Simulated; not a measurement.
**Geometry relaxation of Pt₂₄H (part 1 of 3)**

System: Pt₂₄H (slab, 25 atoms in the cell).
Method: DFT PBE+D3(BJ), scalar-relativistic, plane waves, PAW, no spin polarisation.

The structure derives from an entry of the Crystallography Open Database. The input holds or restrains some coordinates. Figures and captions count atoms from 1; the log counts them from 0 in places.

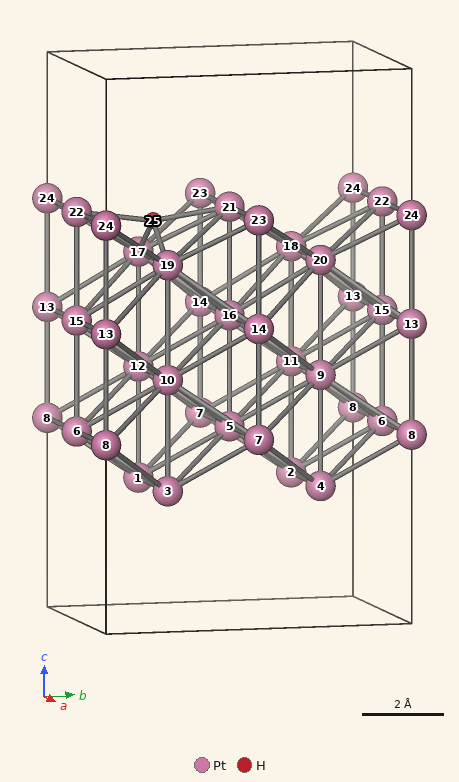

**Figure 1.** The starting structure (ball-and-stick view of the cell of the calculation, with the vacuum cut short, seen slightly off an axis; atoms are numbered from 1 in the order of the input). An atom can appear more than once, as a periodic image.

## Summary

```csv
quantity,value
outcome,converged under the restraints of the input
electrons treated,433
free energy,−300571.1841 eV
"work function, top face",5.46 eV
"work function, bottom face",5.39 eV
Fermi energy,3.753 eV
gap on the k-point mesh,none (metallic)
final volume,1132.59 Å³
work function (upper face),5.46 eV
"largest force (length of the vector) at the end, held atoms and coordinates included",0.816 eV/Å
hardware,"8 threads of Arm Neoverse N1, 98 GiB of memory available, shared host"
wall time,18 min (CPU time 2.2 h)
peak memory,9.1 GiB
```

Spin–orbit coupling is left out, which matters for Pt.

## Input
```yaml
crystal:
  lattice:
    - [5.5558884585, 0.0, 0.0]
    - [0.0, 7.857212809, 0.0]
    - [0.0, 0.0, 25.9448605731]
  atoms:
    - { symbol: Pt, position: [0.25, 0.25, 0.3276178716] }
    - { symbol: Pt, position: [0.25, 0.75, 0.3276178716] }
    - { symbol: Pt, position: [0.75, 0.25, 0.3276178716] }
    - { symbol: Pt, position: [0.75, 0.75, 0.3276178716] }
    - { symbol: Pt, position: [0.5, 0.5, 0.3811534113] }
    - { symbol: Pt, position: [0.5, 0.0, 0.3811534113] }
    - { symbol: Pt, position: [0.0, 0.5, 0.3811534113] }
    - { symbol: Pt, position: [0.0, 0.0, 0.3811534113] }
    - { symbol: Pt, position: [0.75, 0.75, 0.4346889511] }
    - { symbol: Pt, position: [0.75, 0.25, 0.4346889511] }
    - { symbol: Pt, position: [0.25, 0.75, 0.4346889511] }
    - { symbol: Pt, position: [0.25, 0.25, 0.4346889511] }
    - { symbol: Pt, position: [0.0, 0.0, 0.48812537] }
    - { symbol: Pt, position: [0.0, 0.5, 0.48812537] }
    - { symbol: Pt, position: [0.5, 0.0, 0.48812537] }
    - { symbol: Pt, position: [0.5, 0.5, 0.48812537] }
    - { symbol: Pt, position: [0.25, 0.25, 0.5455056044] }
    - { symbol: Pt, position: [0.25, 0.75, 0.5455056044] }
    - { symbol: Pt, position: [0.75, 0.25, 0.5455056044] }
    - { symbol: Pt, position: [0.75, 0.75, 0.5455056044] }
    - { symbol: Pt, position: [0.5, 0.5, 0.5927662384] }
    - { symbol: Pt, position: [0.5, 0.0, 0.5927662384] }
    - { symbol: Pt, position: [0.0, 0.5, 0.5927662384] }
    - { symbol: Pt, position: [0.0, 0.0, 0.5927662384] }
    - { symbol: H, position: [0.5, 0.25, 0.5819741203] }
basis:
  ecutwfc: 420
kpoints:
  mp_grid: { grid: [5, 4, 1] }
hamiltonian:
  xc: pbe
  dispersion: d3bj
scf:
  occupations: { method: gaussian, width: 0.1 }
output:
  forces: true
  eigenvalues: true
  write_density: true
  write_potential: true
  elf: true
  volumetric_format: npy
relax:
  adjacent_minimum: "off"
  f_tol: 0.03
  max_steps: 70
  constraints: [{ sites: [0, 1, 2, 3, 4, 5, 6, 7, 8, 9, 10, 11] }]
efield:
  axis: 3
  dipole_correction: true
```

Command:
```bash
dft run input.yaml --threads 8 --pin off --max-ram 22528MiB --backend cpu --events-out ev --progress --plain --runs-dir out
```

## The program's output
```
Engine: dft, aarch64-unknown-linux-gnu
Pseudopotentials: kind: paw
Pseudopotential: Pt, paw, valence charge 18, recommended cutoff 420 eV (normal), Pt.paw
Pseudopotential: H, paw, valence charge 1, recommended cutoff 420 eV (normal), H.paw
Functional definition: PBE
  parameter kappa = 0.804
  parameter beta = 0.06672455060314922
  exchange = pbe_x(kappa = kappa, mu = beta*pi^2/3)
  correlation = pbe_c(beta = beta)
Crystal: 25 atoms, lattice volume = 1132.592 Å³
Basis set: ecut = 420 eV, 22107 PW (Γ), exchange–correlation on 80×108×360 points (8 copies of the dense FFT grid, shifted against one another)
Bands: 260, of which v1, the nominal top of the filled ones, is band 217 counted from 1 (216 counted from 0)
Symmetry: 4 space group operations
Space group: Pmm2 (ITA 25), of the structure as read, at distance tolerance 1.0e-4 Å
k-points: 9 of 20
Non-local potential: Pt, projectors of the file, l = 0: 3, l = 1: 2, l = 2: 2, l = 3: 1
Non-local potential: H, projectors of the file, l = 0: 2, l = 1: 1
PAW form: soft (Blöchl's): semilocal exchange-correlation on the pseudo side does not see the compensation charge
PAW one-centre angular grid: Pt, 590 points (default); XC on 64 Gauss nodes
PAW one-centre angular grid: H, 110 points (default); XC on 64 Gauss nodes
Initial density: superposition of atomic densities (neutral atoms: chi_scale 0, normalization atom), corrected by the library's trained network
Initial wavefunctions: pseudopotential atomic-orbital guess
Functional: x = pbe(κ = 0.804, μ = 0.2195149727645171), c = pbe(β = 0.06672455060314922)
SCF iter   1: F=—  HF=-300570.994333 eV  |F-HF|=—  |Δ(HF+E_count)|=         —  Δρ=1.17e-2  dr2=1.35e1  ethr=1.77e-3  p=-0.035 e·Å  D=-5.61e-3 V/Å  ΔV_dip=0.15 eV  dr2_dipole=2.22e0  V_vac-E_F(+/−)=5.10/4.95 eV  ⟨swp⟩=7.3  Hψ=9699  notcnv=0  defer=109
efield: sawtooth ramp at fractional position 0.9102 (placed from the atoms, in the widest stretch of the axis that holds none; the zero of the levels goes with the place), width 0.1000; the density the first Hamiltonian is built on has a dipole p = -0.035 e·Å; the dipole correction subtracts the counter field D = -5.61e-3 V/Å, which shifts the + side's vacuum level by +0.15 eV against the − side's; the planar-averaged density in the ramp window peaks in size at 2.2e-6 e/Å³
preconditioner: auto → LDOS  [metal: Δε(μ)=0.027 eV  Ē_g=7.040 eV  σ=0.100 eV  W_gap=0.15  n_scr=230 (ndim 8)  ℏωp=17.1 eV  f_vac=0.616  D(μ)=43.23/eV (n_scr^D=346)  β→1.0]
SCF iter   2: F=—  HF=-300570.719360 eV  |F-HF|=—  |Δ(HF+E_count)|=   2.75e-1  Δρ=6.53e-3  dr2=6.31e-1  ethr=1.77e-3  p=0.041 e·Å  D=6.52e-3 V/Å  ΔV_dip=-0.17 eV  dr2_dipole=3.46e-2  V_vac-E_F(+/−)=5.34/5.51 eV  ⟨swp⟩=2.0  Hψ=2742  notcnv=0  defer=252
SCF iter   3: F=—  HF=-300570.676240 eV  |F-HF|=—  |Δ(HF+E_count)|=   4.31e-2  Δρ=2.63e-3  dr2=3.85e-1  ethr=1.46e-4  p=0.019 e·Å  D=3.00e-3 V/Å  ΔV_dip=-0.08 eV  dr2_dipole=1.47e-4  V_vac-E_F(+/−)=5.28/5.35 eV  ⟨swp⟩=2.0  Hψ=3236  notcnv=0  defer=263
SCF iter   4: F=—  HF=-300570.657772 eV  |F-HF|=—  |Δ(HF+E_count)|=   1.85e-2  Δρ=1.25e-3  dr2=6.83e-2  ethr=8.90e-5  p=0.024 e·Å  D=3.90e-3 V/Å  ΔV_dip=-0.10 eV  dr2_dipole=4.69e-3  V_vac-E_F(+/−)=5.33/5.43 eV  ⟨swp⟩=2.0  Hψ=2538  notcnv=0  defer=263
SCF iter   5: F=—  HF=-300570.658717 eV  |F-HF|=—  |Δ(HF+E_count)|=   9.45e-4  Δρ=4.02e-4  dr2=8.08e-3  ethr=1.58e-5  p=0.021 e·Å  D=3.32e-3 V/Å  ΔV_dip=-0.09 eV  dr2_dipole=2.11e-3  V_vac-E_F(+/−)=5.34/5.42 eV  ⟨swp⟩=1.9  Hψ=2829  notcnv=0  defer=263
SCF iter   6: F=—  HF=-300570.658684 eV  |F-HF|=—  |Δ(HF+E_count)|=   3.24e-5  Δρ=1.51e-4  dr2=6.52e-4  ethr=1.87e-6  p=0.019 e·Å  D=3.11e-3 V/Å  ΔV_dip=-0.08 eV  dr2_dipole=3.10e-5  V_vac-E_F(+/−)=5.34/5.42 eV  ⟨swp⟩=1.8  Hψ=2903  notcnv=0  defer=227
SCF iter   7: F=—  HF=-300570.658737 eV  |F-HF|=—  |Δ(HF+E_count)|=   5.33e-5  Δρ=8.62e-5  dr2=2.14e-4  ethr=1.51e-7  p=0.019 e·Å  D=3.10e-3 V/Å  ΔV_dip=-0.08 eV  dr2_dipole=1.32e-5  V_vac-E_F(+/−)=5.34/5.42 eV  ⟨swp⟩=2.1  Hψ=2559  notcnv=0  defer=227
SCF iter   8: F=—  HF=-300570.658753 eV  |F-HF|=—  |Δ(HF+E_count)|=   1.56e-5  Δρ=4.16e-5  dr2=4.90e-5  ethr=4.95e-8  p=0.019 e·Å  D=3.10e-3 V/Å  ΔV_dip=-0.08 eV  dr2_dipole=1.42e-6  V_vac-E_F(+/−)=5.34/5.42 eV  ⟨swp⟩=1.6  Hψ=2132  notcnv=0  defer=227
SCF iter   9: F=-300570.658765 eV  HF=-300570.658764 eV  |F-HF|=1.13e-6  |Δ(HF+E_count)|=   1.09e-5  Δρ=1.09e-5  dr2=3.31e-6  ethr=5.20e-9  p=0.019 e·Å  D=3.11e-3 V/Å  ΔV_dip=-0.08 eV  dr2_dipole=2.41e-7  V_vac-E_F(+/−)=5.34/5.42 eV  ⟨swp⟩=26.7  Hψ=23909  notcnv=0
SCF 1 converged in 9 iterations: F = -300570.658765 eV  dr2 = 3.31e-6
  Residual-converged pass: ⟨swp⟩=1.0  Hψ=2376  notcnv=0  max |occ|·‖R‖ = 7.0e-9 eV (tolerance 1.0e-8 eV)  dr2=3.31e-6  dr2_onsite=6.42e-8  max |Δocc| = 6.3e-11
  greatest PAW one-centre occupation: 1.000 electrons in one spin orbital (limit 2), on the Pt atom at site 18 (counted from 0), in its partial waves of l = 0
relax step   1: F+E_penalty+E_count = -300570.65876500 eV  Δ(F+E_penalty+E_count) = +0.000e0 eV  max|allowed force component| = 1.644e0 eV/Å  Δτ_max = 0.0000 Å  (9 SCF iters, dr2 threshold 2.25e-5 eV, accepted)
Initial density: handed on by an earlier stage of this run
Initial wavefunctions: those handed on with the density
iter 1 solved again at ethr=6.02e-5 eV; its pass at ethr=3.10e-3 eV (dr2=2.61e-1 eV) is discarded
SCF iter   1: F=—  HF=-300570.940827 eV  |F-HF|=—  |Δ(HF+E_count)|=         —  Δρ=5.23e-3  dr2=3.08e-1  ethr=6.02e-5  p=0.019 e·Å  D=3.11e-3 V/Å  ΔV_dip=-0.08 eV  dr2_dipole=2.76e-2  V_vac-E_F(+/−)=5.35/5.43 eV  ⟨swp⟩=2.1  Hψ=8368  notcnv=0  defer=257
efield: sawtooth ramp at fractional position 0.9102 (handed on by an earlier solve), width 0.1000; the density the first Hamiltonian is built on has a dipole p = 0.019 e·Å; the dipole correction subtracts the counter field D = 3.11e-3 V/Å, which shifts the + side's vacuum level by -0.08 eV against the − side's; the planar-averaged density in the ramp window peaks in size at 2.3e-6 e/Å³
preconditioner: auto → LDOS  [metal: Δε(μ)=0.006 eV  Ē_g=7.115 eV  σ=0.100 eV  W_gap=0.04  n_scr=230 (ndim 8)  ℏωp=17.1 eV  f_vac=0.615  D(μ)=50.58/eV (n_scr^D=464)  β→1.0]
SCF iter   2: F=—  HF=-300570.924236 eV  |F-HF|=—  |Δ(HF+E_count)|=   1.66e-2  Δρ=2.05e-3  dr2=7.83e-2  ethr=6.02e-5  p=0.015 e·Å  D=2.40e-3 V/Å  ΔV_dip=-0.06 eV  dr2_dipole=4.31e-3  V_vac-E_F(+/−)=5.36/5.42 eV  ⟨swp⟩=2.0  Hψ=3716  notcnv=0  defer=257
SCF iter   3: F=—  HF=-300570.912586 eV  |F-HF|=—  |Δ(HF+E_count)|=   1.17e-2  Δρ=1.01e-3  dr2=2.94e-2  ethr=1.81e-5  p=0.009 e·Å  D=1.47e-3 V/Å  ΔV_dip=-0.04 eV  dr2_dipole=2.48e-4  V_vac-E_F(+/−)=5.38/5.42 eV  ⟨swp⟩=2.3  Hψ=4002  notcnv=0  defer=258
SCF iter   4: F=—  HF=-300570.908414 eV  |F-HF|=—  |Δ(HF+E_count)|=   4.17e-3  Δρ=5.18e-4  dr2=5.66e-3  ethr=6.78e-6  p=0.011 e·Å  D=1.77e-3 V/Å  ΔV_dip=-0.05 eV  dr2_dipole=2.95e-5  V_vac-E_F(+/−)=5.37/5.42 eV  ⟨swp⟩=2.0  Hψ=3365  notcnv=0  defer=261
SCF iter   5: F=—  HF=-300570.907834 eV  |F-HF|=—  |Δ(HF+E_count)|=   5.80e-4  Δρ=2.27e-4  dr2=1.72e-3  ethr=1.31e-6  p=0.011 e·Å  D=1.78e-3 V/Å  ΔV_dip=-0.05 eV  dr2_dipole=3.44e-5  V_vac-E_F(+/−)=5.37/5.42 eV  ⟨swp⟩=2.0  Hψ=3187  notcnv=0  defer=261
SCF iter   6: F=—  HF=-300570.907773 eV  |F-HF|=—  |Δ(HF+E_count)|=   6.01e-5  Δρ=8.01e-5  dr2=1.57e-4  ethr=3.97e-7  p=0.011 e·Å  D=1.78e-3 V/Å  ΔV_dip=-0.05 eV  dr2_dipole=1.56e-6  V_vac-E_F(+/−)=5.37/5.42 eV  ⟨swp⟩=2.1  Hψ=3063  notcnv=0  defer=261
SCF iter   7: F=-300570.907747 eV  HF=-300570.907770 eV  |F-HF|=2.22e-5  |Δ(HF+E_count)|=   3.97e-6  Δρ=3.15e-5  dr2=3.08e-5  ethr=2.31e-8  p=0.011 e·Å  D=1.81e-3 V/Å  ΔV_dip=-0.05 eV  dr2_dipole=1.53e-6  V_vac-E_F(+/−)=5.37/5.42 eV  ⟨swp⟩=25.1  Hψ=25070  notcnv=0
SCF 2 converged in 7 iterations: F = -300570.907747 eV  dr2 = 3.08e-5
  greatest PAW one-centre occupation: 1.000 electrons in one spin orbital (limit 2), on the Pt atom at site 19 (counted from 0), in its partial waves of l = 0
relax step   2: F+E_penalty+E_count = -300570.90774733 eV  Δ(F+E_penalty+E_count) = -2.490e-1 eV  max|allowed force component| = 4.545e-1 eV/Å  Δτ_max = 0.1895 Å  (7 SCF iters, dr2 threshold 1.00e-4 eV, accepted)
[... from here on the SCF iterations and repeated set-up lines of each step are left out, up to the last step ...]
SCF 3 converged in 8 iterations: F = -300570.999700 eV  dr2 = 3.57e-6
relax step   3: F+E_penalty+E_count = -300570.99969966 eV  Δ(F+E_penalty+E_count) = -9.195e-2 eV  max|allowed force component| = 2.831e-1 eV/Å  Δτ_max = 0.1031 Å  (8 SCF iters, dr2 threshold 1.29e-5 eV, accepted)
SCF 4 converged in 7 iterations: F = -300571.048674 eV  dr2 = 5.55e-6
relax step   4: F+E_penalty+E_count = -300571.04867358 eV  Δ(F+E_penalty+E_count) = -4.897e-2 eV  max|allowed force component| = 1.773e-1 eV/Å  Δτ_max = 0.1187 Å  (7 SCF iters, dr2 threshold 6.12e-6 eV, accepted)
SCF 5 converged in 8 iterations: F = -300571.107127 eV  dr2 = 6.74e-6
relax step   5: F+E_penalty+E_count = -300571.10712690 eV  Δ(F+E_penalty+E_count) = -5.845e-2 eV  max|allowed force component| = 1.817e-1 eV/Å  Δτ_max = 0.1953 Å  (8 SCF iters, dr2 threshold 1.22e-5 eV, accepted)
SCF 6 converged in 8 iterations: F = -300571.153523 eV  dr2 = 2.94e-6
relax step   6: F+E_penalty+E_count = -300571.15352265 eV  Δ(F+E_penalty+E_count) = -4.640e-2 eV  max|allowed force component| = 1.717e-1 eV/Å  Δτ_max = 0.1952 Å  (8 SCF iters, dr2 threshold 1.29e-5 eV, accepted)
SCF 7 converged in 7 iterations: F = -300571.180853 eV  dr2 = 2.43e-5
relax step   7: F+E_penalty+E_count = -300571.18085322 eV  Δ(F+E_penalty+E_count) = -2.733e-2 eV  max|allowed force component| = 8.086e-2 eV/Å  Δτ_max = 0.1965 Å  (7 SCF iters, dr2 threshold 2.63e-5 eV, accepted)
SCF 8 converged in 8 iterations: F = -300571.184064 eV  dr2 = 7.42e-7
relax step   8: F+E_penalty+E_count = -300571.18406445 eV  Δ(F+E_penalty+E_count) = -3.211e-3 eV  max|allowed force component| = 2.976e-2 eV/Å  Δτ_max = 0.0247 Å  (8 SCF iters, dr2 threshold 1.45e-6 eV, accepted)
iter 1 solved again at ethr=1.71e-10 eV; its pass at ethr=3.10e-3 eV (dr2=7.41e-7 eV) is discarded
SCF iter   1: F=—  HF=-300571.184003 eV  |F-HF|=—  |Δ(HF+E_count)|=         —  Δρ=6.37e-6  dr2=7.41e-7  ethr=1.71e-10  p=-0.017 e·Å  D=-2.71e-3 V/Å  ΔV_dip=0.07 eV  dr2_dipole=3.93e-9  V_vac-E_F(+/−)=5.46/5.39 eV  ⟨swp⟩=1.0  Hψ=5454  notcnv=0
efield: sawtooth ramp at fractional position 0.9102 (handed on by an earlier solve), width 0.1000; the density the first Hamiltonian is built on has a dipole p = -0.017 e·Å; the dipole correction subtracts the counter field D = -2.71e-3 V/Å, which shifts the + side's vacuum level by +0.07 eV against the − side's; the planar-averaged density in the ramp window peaks in size at 1.1e-6 e/Å³
preconditioner: auto → LDOS  [metal: Δε(μ)=0.002 eV  Ē_g=7.074 eV  σ=0.100 eV  W_gap=0.01  n_scr=230 (ndim 8)  ℏωp=17.1 eV  f_vac=0.613  D(μ)=50.53/eV (n_scr^D=464)  β→1.0]
SCF iter   2: F=—  HF=-300571.184065 eV  |F-HF|=—  |Δ(HF+E_count)|=   6.19e-5  Δρ=4.06e-6  dr2=5.64e-7  ethr=1.71e-10  p=-0.017 e·Å  D=-2.71e-3 V/Å  ΔV_dip=0.07 eV  dr2_dipole=1.11e-8  V_vac-E_F(+/−)=5.46/5.39 eV  ⟨swp⟩=2.0  Hψ=3156  notcnv=0
SCF iter   3: F=—  HF=-300571.184065 eV  |F-HF|=—  |Δ(HF+E_count)|=   1.39e-8  Δρ=2.88e-6  dr2=2.17e-7  ethr=1.30e-10  p=-0.017 e·Å  D=-2.71e-3 V/Å  ΔV_dip=0.07 eV  dr2_dipole=2.53e-9  V_vac-E_F(+/−)=5.46/5.39 eV  ⟨swp⟩=2.0  Hψ=3154  notcnv=0
iter 4 did not close the SCF: its close was put off until two iterations running show no level that it waits for move by more than its bar (scf_convergence_deferred on its scf_iter line)
SCF iter   4: F=-300571.184065 eV  HF=-300571.184065 eV  |F-HF|=5.66e-8  |Δ(HF+E_count)|=   9.70e-8  Δρ=1.57e-6  dr2=5.55e-8  ethr=2.31e-11  p=-0.017 e·Å  D=-2.71e-3 V/Å  ΔV_dip=0.07 eV  dr2_dipole=1.42e-12  V_vac-E_F(+/−)=5.46/5.39 eV  ⟨swp⟩=12.9  Hψ=17456  notcnv=0
iter 5 did not close the SCF: its close was put off until two iterations running show no level that it waits for move by more than its bar (scf_convergence_deferred on its scf_iter line)
SCF iter   5: F=-300571.184065 eV  HF=-300571.184065 eV  |F-HF|=2.88e-8  |Δ(HF+E_count)|=   6.57e-8  Δρ=5.88e-7  dr2=7.80e-9  ethr=1.28e-11  p=-0.017 e·Å  D=-2.71e-3 V/Å  ΔV_dip=0.07 eV  dr2_dipole=2.26e-13  V_vac-E_F(+/−)=5.46/5.39 eV  ⟨swp⟩=10.9  Hψ=15890  notcnv=0
SCF iter   6: F=-300571.184065 eV  HF=-300571.184065 eV  |F-HF|=1.16e-8  |Δ(HF+E_count)|=   2.31e-8  Δρ=2.33e-7  dr2=1.73e-9  ethr=1.80e-12  p=-0.017 e·Å  D=-2.71e-3 V/Å  ΔV_dip=0.07 eV  dr2_dipole=6.88e-11  V_vac-E_F(+/−)=5.46/5.39 eV  ⟨swp⟩=8.8  Hψ=14389  notcnv=0
SCF 9 converged in 6 iterations: F = -300571.184065 eV  dr2 = 1.73e-9
relax step   9: F+E_penalty+E_count = -300571.18406503 eV  Δ(F+E_penalty+E_count) = -5.849e-7 eV  max|allowed force component| = 2.977e-2 eV/Å  Δτ_max = 0.0000 Å  (6 SCF iters, accepted)
```

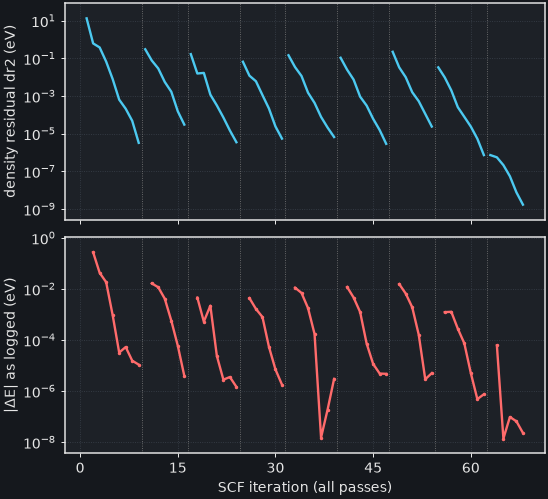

**Figure 2.** Convergence of the self-consistent field: density residual dr2 and size of the energy change against the SCF iteration. The dotted lines part the SCF passes of the relaxation: geometry steps, rejected trials and re-solves on a re-selected basis. The 9 passes take 6 to 9 iterations each, 68 in all.

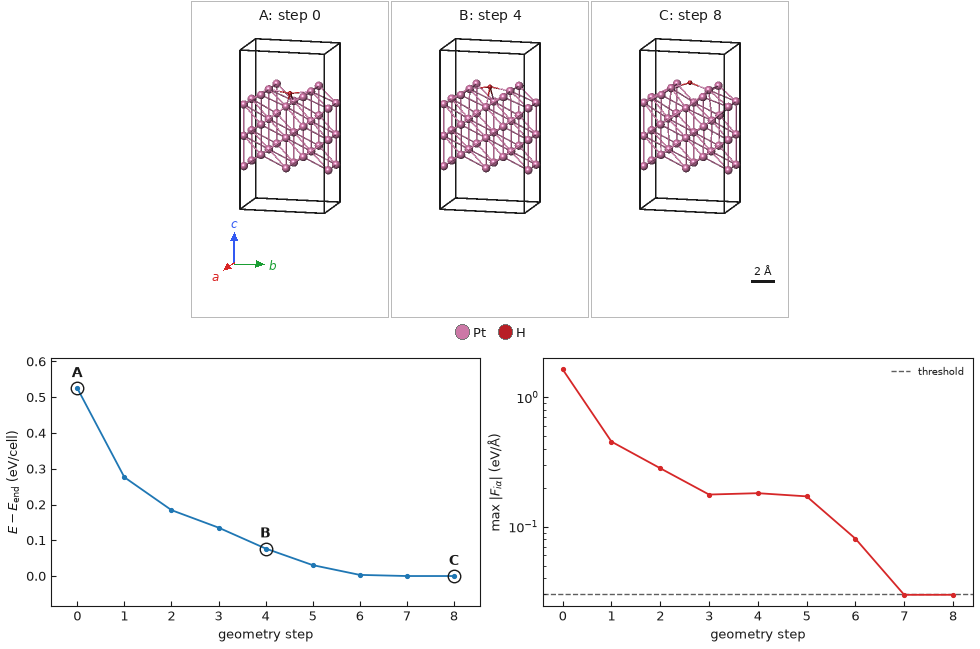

**Figure 3.** Frames of the restrained relaxation (ball-and-stick view of the cell of the calculation, with the vacuum cut short (origin shifted), seen slightly off an axis) above the curves, on which the letters mark them (the first geometry is step 0 here and step 1 in the log).
